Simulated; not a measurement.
Sn₁₆PH₃S₁₆: single-point calculation (part 1 of 2)

- system: Sn₁₆PH₃S₁₆ (slab, 36 atoms in the cell)
- method: DFT PBE+D3(BJ), scalar-relativistic, plane waves, PAW, no spin polarisation

The structure derives from an entry of the Crystallography Open Database. It belongs to a series of runs on one base structure; here: the whole at its places in the relaxed adsorbed structure. Figures and captions count atoms from 1; the log counts them from 0 in places.

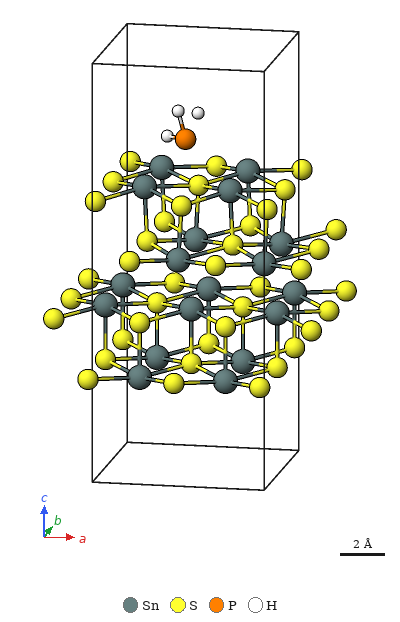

**Figure 1.** The structure (ball-and-stick view of the cell of the calculation, with the vacuum cut short, seen slightly off an axis; bonded neighbours outside the cell are drawn too). An atom can appear more than once, as a periodic image.

**Input file**
```yaml
crystal:
  lattice:
    - [8.1097874808, 0.0, 0.0]
    - [0.0, 8.1227572114, 0.0]
    - [0.0, 0.0, 28.62818807]
  atoms:
    - { symbol: Sn, position: [0.75, 0.125, 0.2794448598] }
    - { symbol: Sn, position: [0.75, 0.625, 0.2794448598] }
    - { symbol: Sn, position: [0.25, 0.125, 0.2794448598] }
    - { symbol: Sn, position: [0.25, 0.625, 0.2794448598] }
    - { symbol: S, position: [0.5, 0.375, 0.289219121] }
    - { symbol: S, position: [0.5, 0.875, 0.289219121] }
    - { symbol: S, position: [0.0, 0.375, 0.289219121] }
    - { symbol: S, position: [0.0, 0.875, 0.289219121] }
    - { symbol: S, position: [0.75, 0.125, 0.370195895] }
    - { symbol: S, position: [0.75, 0.625, 0.370195895] }
    - { symbol: S, position: [0.25, 0.125, 0.370195895] }
    - { symbol: S, position: [0.25, 0.625, 0.370195895] }
    - { symbol: Sn, position: [0.5, 0.375, 0.3799701563] }
    - { symbol: Sn, position: [0.5, 0.875, 0.3799701563] }
    - { symbol: Sn, position: [0.0, 0.375, 0.3799701563] }
    - { symbol: Sn, position: [0.0, 0.875, 0.3799701563] }
    - { symbol: Sn, position: [-0.0248288309, 0.1239755555, 0.4780873997] }
    - { symbol: Sn, position: [-0.0254654846, 0.6226647416, 0.4777433822] }
    - { symbol: Sn, position: [0.4746408246, 0.1237116467, 0.4775239761] }
    - { symbol: Sn, position: [0.4753825351, 0.6226696066, 0.4784313573] }
    - { symbol: S, position: [0.742003002, 0.374125474, 0.4895376649] }
    - { symbol: S, position: [0.7430765036, 0.872858288, 0.4885910918] }
    - { symbol: S, position: [0.2437073194, 0.3722578789, 0.4893497306] }
    - { symbol: S, position: [0.2424889251, 0.8743350855, 0.4885751222] }
    - { symbol: S, position: [-0.0074679331, 0.1239974471, 0.5685315762] }
    - { symbol: S, position: [-0.0046419238, 0.6220597513, 0.5682833233] }
    - { symbol: S, position: [0.4946468964, 0.1222764572, 0.5676970318] }
    - { symbol: S, position: [0.491976078, 0.6238027514, 0.5688364627] }
    - { symbol: Sn, position: [0.7264826062, 0.3709654526, 0.5799672526] }
    - { symbol: Sn, position: [0.728072969, 0.8742883369, 0.579202851] }
    - { symbol: Sn, position: [0.2280348347, 0.3732990548, 0.5795012398] }
    - { symbol: Sn, position: [0.2268855794, 0.8718722193, 0.5786984449] }
    - { symbol: P, position: [0.5279808901, 1.0727851332, 0.6825242597] }
    - { symbol: H, position: [0.3977325205, 1.1905366338, 0.6780652937] }
    - { symbol: H, position: [0.4252185264, 0.9401599951, 0.6669525172] }
    - { symbol: H, position: [0.4917144727, 1.0413684448, 0.7307718195] }
basis:
  ecutwfc: 420
kpoints:
  mp_grid: { grid: [2, 2, 1] }
hamiltonian:
  xc: pbe
  dispersion: d3bj
scf:
  occupations: { method: gaussian, width: 0.05 }
output:
  forces: true
  eigenvalues: true
  write_density: true
  volumetric_format: npy
efield:
  axis: 3
  dipole_correction: true
  ramp_width: 0.04
```

Launched with:
```bash
dft run input.yaml --threads 4 --pin off --max-ram 10240MiB --backend cpu --events-out ev --progress --plain --runs-dir out
```

**What the program printed**
```
Engine: dft, x86_64-unknown-linux-gnu
Pseudopotentials: kind: paw
Pseudopotential: Sn, paw, valence charge 14, recommended cutoff 420 eV (normal), Sn.paw
Pseudopotential: S, paw, valence charge 6, recommended cutoff 420 eV (normal), S.paw
Pseudopotential: P, paw, valence charge 5, recommended cutoff 420 eV (normal), P.paw
Pseudopotential: H, paw, valence charge 1, recommended cutoff 420 eV (normal), H.paw
Functional definition: PBE
  parameter kappa = 0.804
  parameter beta = 0.06672455060314922
  exchange = pbe_x(kappa = kappa, mu = beta*pi^2/3)
  correlation = pbe_c(beta = beta)
Crystal: 36 atoms, lattice volume = 1885.849 Å³
Basis set: ecut = 420 eV, 36915 PW (Γ), exchange–correlation on 120×120×384 points (8 copies of the dense FFT grid, shifted against one another)
Bands: 200, of which v1, the nominal top of the filled ones, is band 164 counted from 1 (163 counted from 0)
Symmetry: 1 space group operations
Space group: P1 (ITA 1), of the structure as read, at distance tolerance 1.2e-4 Å
k-points: 4
Non-local potential: Sn, projectors of the file, l = 0: 2, l = 1: 2, l = 2: 2, l = 3: 2
Non-local potential: S, projectors of the file, l = 0: 2, l = 1: 2, l = 2: 2
Non-local potential: P, projectors of the file, l = 0: 2, l = 1: 2, l = 2: 2
Non-local potential: H, projectors of the file, l = 0: 2, l = 1: 1
PAW form: soft (Blöchl's): semilocal exchange-correlation on the pseudo side does not see the compensation charge
PAW one-centre angular grid: Sn, 590 points (default); XC on 64 Gauss nodes
PAW one-centre angular grid: S, 110 points (default); XC on 64 Gauss nodes
PAW one-centre angular grid: P, 110 points (default); XC on 64 Gauss nodes
PAW one-centre angular grid: H, 110 points (default); XC on 64 Gauss nodes
Initial density: superposition of atomic densities (neutral atoms: chi_scale 0, normalization atom), corrected by the library's trained network
Initial wavefunctions: pseudopotential atomic-orbital guess
Functional: x = pbe(κ = 0.804, μ = 0.2195149727645171), c = pbe(β = 0.06672455060314922)
SCF iter   1: F=—  HF=-111646.863304 eV  |F-HF|=—  |Δ(HF+E_count)|=         —  Δρ=1.20e-3  dr2=7.06e-2  ethr=1.77e-3  p=-0.068 e·Å  D=-6.52e-3 V/Å  ΔV_dip=0.19 eV  dr2_dipole=4.59e-4  V_vac-E_F(+/−)=4.11/3.93 eV  ⟨swp⟩=7.0  Hψ=3300  notcnv=0  defer=17
efield: sawtooth ramp at fractional position 0.9851 (placed from the atoms, in the widest stretch of the axis that holds none; the zero of the levels goes with the place), width 0.0400; the density the first Hamiltonian is built on has a dipole p = -0.068 e·Å; the dipole correction subtracts the counter field D = -6.52e-3 V/Å, which shifts the + side's vacuum level by +0.19 eV against the − side's; the planar-averaged density in the ramp window peaks in size at 2.6e-6 e/Å³
preconditioner: auto → Resta (q_TF=auto, 2.038 Å⁻¹)  ε∞=1.9  [insulator: Δε(μ)=0.878 eV  Ē_g=16.085 eV  σ=0.050 eV  W_gap=1.00  n_scr=270 (ndim 8)  ℏωp=15.5 eV  f_vac=0.544  D(μ)=0.00/eV (n_scr^D=0)  ε∞_Penn≈1.9  vacuum switching on, ρ_ref=1.9e-2 e/Å³]
SCF iter   2: F=—  HF=-111646.860702 eV  |F-HF|=—  |Δ(HF+E_count)|=   2.60e-3  Δρ=6.50e-4  dr2=3.87e-2  ethr=2.15e-5  p=-0.013 e·Å  D=-1.28e-3 V/Å  ΔV_dip=0.04 eV  dr2_dipole=9.70e-4  V_vac-E_F(+/−)=3.94/3.90 eV  ⟨swp⟩=2.5  Hψ=1711  notcnv=0  defer=72
SCF iter   3: F=—  HF=-111646.863961 eV  |F-HF|=—  |Δ(HF+E_count)|=   3.26e-3  Δρ=5.52e-4  dr2=4.64e-2  ethr=1.18e-5  p=0.029 e·Å  D=2.81e-3 V/Å  ΔV_dip=-0.08 eV  dr2_dipole=1.88e-3  V_vac-E_F(+/−)=3.74/3.82 eV  ⟨swp⟩=2.2  Hψ=891  notcnv=0  defer=72
SCF iter   4: F=—  HF=-111646.860786 eV  |F-HF|=—  |Δ(HF+E_count)|=   3.17e-3  Δρ=1.84e-4  dr2=2.65e-3  ethr=1.18e-5  p=0.013 e·Å  D=1.20e-3 V/Å  ΔV_dip=-0.03 eV  dr2_dipole=1.00e-3  V_vac-E_F(+/−)=3.76/3.79 eV  ⟨swp⟩=2.0  Hψ=1010  notcnv=0  defer=92
SCF iter   5: F=—  HF=-111646.861103 eV  |F-HF|=—  |Δ(HF+E_count)|=   3.17e-4  Δρ=1.24e-4  dr2=2.04e-3  ethr=8.09e-7  p=0.037 e·Å  D=3.57e-3 V/Å  ΔV_dip=-0.10 eV  dr2_dipole=9.63e-4  V_vac-E_F(+/−)=3.71/3.82 eV  ⟨swp⟩=2.0  Hψ=874  notcnv=0  defer=92
SCF iter   6: F=—  HF=-111646.860964 eV  |F-HF|=—  |Δ(HF+E_count)|=   1.39e-4  Δρ=7.44e-5  dr2=1.16e-4  ethr=6.22e-7  p=0.028 e·Å  D=2.64e-3 V/Å  ΔV_dip=-0.08 eV  dr2_dipole=2.23e-5  V_vac-E_F(+/−)=3.72/3.80 eV  ⟨swp⟩=2.0  Hψ=821  notcnv=0  defer=92
SCF iter   7: F=—  HF=-111646.861021 eV  |F-HF|=—  |Δ(HF+E_count)|=   5.65e-5  Δρ=3.04e-5  dr2=2.81e-5  ethr=3.53e-8  p=0.026 e·Å  D=2.52e-3 V/Å  ΔV_dip=-0.07 eV  dr2_dipole=4.14e-6  V_vac-E_F(+/−)=3.72/3.79 eV  ⟨swp⟩=2.0  Hψ=960  notcnv=0  defer=92
SCF iter   8: F=—  HF=-111646.860968 eV  |F-HF|=—  |Δ(HF+E_count)|=   5.30e-5  Δρ=9.62e-6  dr2=2.14e-6  ethr=8.55e-9  p=0.025 e·Å  D=2.42e-3 V/Å  ΔV_dip=-0.07 eV  dr2_dipole=1.02e-7  V_vac-E_F(+/−)=3.72/3.79 eV  ⟨swp⟩=2.0  Hψ=1038  notcnv=0  defer=96
SCF iter   9: F=—  HF=-111646.860970 eV  |F-HF|=—  |Δ(HF+E_count)|=   1.81e-6  Δρ=3.48e-6  dr2=2.28e-7  ethr=6.54e-10  p=0.025 e·Å  D=2.39e-3 V/Å  ΔV_dip=-0.07 eV  dr2_dipole=4.17e-10  V_vac-E_F(+/−)=3.72/3.79 eV  ⟨swp⟩=2.0  Hψ=970  notcnv=0  defer=96
SCF iter  10: F=-111646.860970 eV  HF=-111646.860970 eV  |F-HF|=4.44e-8  |Δ(HF+E_count)|=   6.94e-7  Δρ=1.03e-6  dr2=2.75e-8  ethr=3.05e-11  p=0.025 e·Å  D=2.38e-3 V/Å  ΔV_dip=-0.07 eV  dr2_dipole=1.91e-11  V_vac-E_F(+/−)=3.72/3.79 eV  ⟨swp⟩=18.5  Hψ=4321  notcnv=0
SCF 1 converged in 10 iterations: F = -111646.860970 eV  dr2 = 2.75e-8
  greatest PAW one-centre occupation: 0.992 electrons in one spin orbital (limit 2), on the Sn atom at site 3 (counted from 0), in its partial waves of l = 2
```

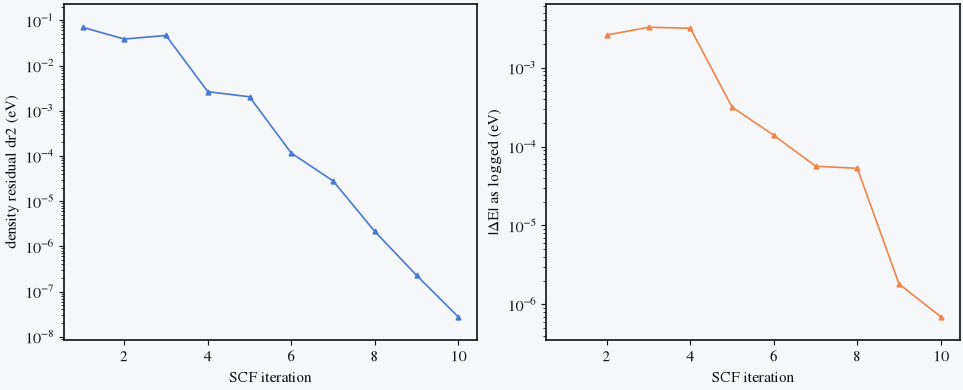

**Figure 2.** Convergence of the self-consistent field: density residual dr2 and size of the energy change against the SCF iteration. The residual falls almost steadily, with no more than small rises.

```
SCF converged after 10 iterations
Free energy (F): -111646.860970 eV
Harris-Foulkes:  -111646.860970 eV  (|F-HF|=4.44e-8)
Internal energy: -111646.860970 eV  (E = F + TS)
E sigma→0 (E₀):  -111646.860970 eV
Fermi energy:    1.525497 eV
Dipole field:    D = 0.002385 V/Å  (p = 0.024856 e·Å, saw-weighted, corrected)
Work function:   Φ+ = 3.7217 eV   Φ− = 3.7900 eV
Levels:          The Fermi level and band energies are counted from a zero that moves with the ramp; work functions are not
--- Per-component energies (eV) ---
  E_band       = -3963.205963
  E_kinetic    = 4781.333901
  E_local      = -268608.760977  (includes V_loc(G=0)·N_el)
  E_nonlocal   = -26.974306
  E_hartree    = 134311.306178
  E_xc         = -7773.187718
  E_vxc        = -3037.652002  (∫ρ·V_xc dr)
  E_paw        = -76309.631701  (= ΣΔE_a)
  E_vpaw       = -5695.319373  (= ΣTr[D̂ρ^β])
  E_aug_tail   = -0.003680  (compensation charges beyond the density's cutoff)
  E_efield     = 0.000030  (sawtooth field / dipole correction)
  E_vefield    = 1.560134  (∫n·V_field dr)
  E_ewald      = 101988.569320
  E_disp       = -9.512018  (pairwise vdW)
  E_smearing   = -0.000000  (= −TS)
  E_closure    = 0.000000  (closes the sum)
  Σ components = -111646.860970   (vs F -111646.860970, Δ=0.00e0)
--- Forces (eV/Å), atoms counted from 1 ---
  atom   1  Sn     0.00034043    -0.00188332     0.06143168
  atom   2  Sn     0.00096479     0.00056992     0.05959725
  atom   3  Sn     0.00566294    -0.00181981     0.05825753
  atom   4  Sn     0.00443792     0.00044938     0.06142919
  atom   5  S     -0.00621724    -0.00051863     0.06673031
  atom   6  S     -0.00580416     0.00070299     0.05627079
  atom   7  S     -0.00576672    -0.00047628     0.06980560
  atom   8  S     -0.00587833     0.00042253     0.06807684
  atom   9  S     -0.04445788     0.00143442    -0.10573859
  atom  10  S     -0.04183268    -0.00711806    -0.09702530
  atom  11  S     -0.04212671     0.00218005    -0.10011458
  atom  12  S     -0.04621077    -0.00887586    -0.10080519
  atom  13  Sn     0.04884368     0.00302590    -0.03222745
  atom  14  Sn     0.05076797    -0.01013970    -0.02148347
  atom  15  Sn     0.04812948    -0.00359749    -0.03068383
  atom  16  Sn     0.04642007    -0.00259717    -0.02253435
  atom  17  Sn    -0.02174430    -0.01446303     0.01213814
  atom  18  Sn    -0.02045318     0.01687038     0.03131468
  atom  19  Sn     0.01673967    -0.01765682    -0.02929333
  atom  20  Sn     0.01348999     0.01979277    -0.01148542
  atom  21  S      0.00403733    -0.00258252     0.00145574
  atom  22  S      0.01084775    -0.00325965     0.01654582
  atom  23  S     -0.00908747     0.00120146    -0.00349066
  atom  24  S     -0.00117167     0.00201643     0.00040743
  atom  25  S     -0.00666783    -0.00453522    -0.00081261
  atom  26  S     -0.00581980     0.00457047    -0.00428468
  atom  27  S     -0.00178617    -0.00078544    -0.00413684
  atom  28  S      0.00866462    -0.00207979     0.00565932
  atom  29  Sn     0.02366020     0.01062295    -0.00319545
  atom  30  Sn     0.02296852    -0.00880164    -0.01967957
  atom  31  Sn    -0.02890437     0.01049467     0.01570931
  atom  32  Sn    -0.02783297    -0.01108153    -0.00066293
  atom  33  P     -0.01655855    -0.00494474     0.00338035
  atom  34  H      0.01188406    -0.00100120    -0.00033427
  atom  35  H      0.01509028     0.02269674     0.01039889
  atom  36  H      0.00537500     0.01116745    -0.01064331
  max |Σ_I F_I| component: 2.29e-5 eV/Å
--- Band table (eV) ---
  k-point 0: bands = ["-20.2626", "-20.2533", "-20.2496", "-20.2407", "-20.2383", "-20.2378", "-20.2363", "-20.2361", "-20.2346", "-20.2291", "-20.2281", "-20.2280", "-20.2244", "-20.2243", "-20.2233", "-20.2167", "-20.2141", "-20.2130", "-20.2120", "-20.2095", "-20.2091", "-20.2083", "-20.2076", "-20.2062", "-20.2043", "-20.2039", "-20.2027", "-20.2026", "-20.2024", "-20.2012", "-20.1978", "-20.1975", "-20.1956", "-20.1946", "-20.1939", "-20.1933", "-20.1925", "-20.1903", "-20.1886", "-20.1859",
      "-20.1828", "-20.1819", "-20.1812", "-20.1774", "-20.1750", "-20.1731", "-20.1727", "-20.1722", "-20.1703", "-20.1692", "-20.1666", "-20.1640", "-20.1626", "-20.1620", "-20.1615", "-20.1598", "-20.1592", "-20.1579", "-20.1574", "-20.1569", "-20.1544", "-20.1538", "-20.1523", "-20.1520", "-20.1504", "-20.1496", "-20.1494", "-20.1482", "-20.1456", "-20.1451", "-20.1429", "-20.1420", "-20.1415", "-20.1397", "-20.1368", "-20.1362", "-20.1339", "-20.1325", "-20.1274", "-20.1258",
      "-12.7768", "-12.6219", "-11.7051", "-11.6229", "-11.6100", "-11.5857", "-11.5327", "-11.5176", "-11.5164", "-11.4997", "-11.2952", "-11.2009", "-11.1748", "-11.1471", "-11.1055", "-11.0741", "-10.6581", "-7.0556", "-6.6241", "-6.6133", "-6.4282", "-6.3267", "-6.2865", "-6.2684", "-5.9338", "-5.8759", "-5.3129", "-5.2193", "-5.1861", "-5.0429", "-4.9458", "-4.3947", "-4.3458", "-4.2604", "-4.1943", "-4.0805", "-4.0494", "-3.6202", "-3.5336", "-3.4632",
      "-2.8245", "-2.8158", "-2.7646", "-2.7165", "-2.6080", "-2.5647", "-2.4099", "-2.3719", "-2.2885", "-2.2357", "-2.2192", "-2.1655", "-2.0710", "-1.6465", "-1.3094", "-1.2965", "-1.2836", "-1.2628", "-1.2329", "-1.1631", "-1.1622", "-1.0567", "-1.0483", "-1.0435", "-1.0260", "-1.0190", "-1.0114", "-0.9938", "-0.9542", "-0.9479", "-0.9390", "-0.9293", "-0.8841", "-0.8398", "0.1973", "0.2664", "0.3133", "0.5490", "0.5523", "0.5939",
      "0.6001", "0.7036", "0.7400", "1.0896", "1.9614", "2.4979", "2.5168", "2.5506", "2.5747", "2.6300", "2.6978", "2.7110", "2.9266", "2.9521", "3.2307", "3.2663", "3.3544", "3.4335", "3.4588", "3.5312", "3.5498", "3.9017", "3.9281", "3.9299", "3.9582", "4.0531", "4.1070", "4.1312", "4.2160", "4.4180", "4.4626", "4.5698", "4.7397", "4.7778", "5.0165", "5.1215", "5.1477", "5.2617", "5.2948", "5.3763"]
```

Cost: the PBE+D3(BJ) single point behind this (36 atoms in its input) took 14 s (wall time) on 4 threads of AMD EPYC 9R45 (Zen 5), with a peak memory of 6.9 GiB. The host was shared with other jobs. The program was a development build.
